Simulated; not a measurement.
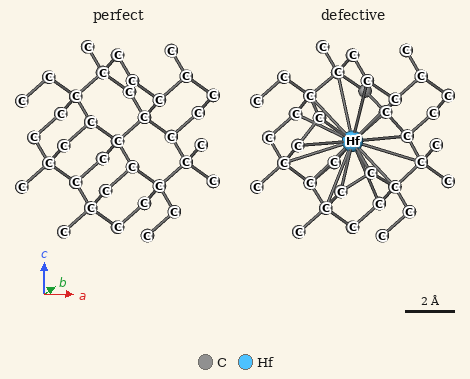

Left: perfect C. Right: the same region with one point defect, after relaxing the atoms in a supercell of 54 sites. A ball-and-stick model of the atoms within 4.6 Å of one point, in a slice 3.4 Å thick across the line of sight, seen from a free direction.

Level of theory: DFT, PBE, plane-wave PAW, default files, scalar-relativistic. Set-up: plane-wave cutoff 420 eV; k-point mesh 3 × 3 × 3; occupations fermi dirac; smearing width 0.01 eV; no spin polarisation. The axes drawn are those of the host's conventional cell.

### Which defect is it?

A carbon atom is replaced by hafnium.

The charge state of the cell is 0.

### What does the relaxation do around it?

In the host the C atom has 4 C at 1.54 Å; the Hf atom ends with 4 C at 1.90 Å. Of the host's atoms, a carbon atom moves furthest from its site, by 0.35 Å. Relaxing the atoms from the host's sites lowers the energy by 18.65 eV.

Limits of the set-up: the periodic images lie only 7.6 Å apart, so the values are limited by the cell's size.

Run time: the run behind this (54 atoms in its input) needed 2.3 min of wall time on one thread of Arm Neoverse V2. The command was `dft run input.yaml --threads 1 --pin off --max-ram 3072MiB --backend cpu --events-out ev --progress --plain --runs-dir out`. The machine was shared with other jobs. The program was a development build.
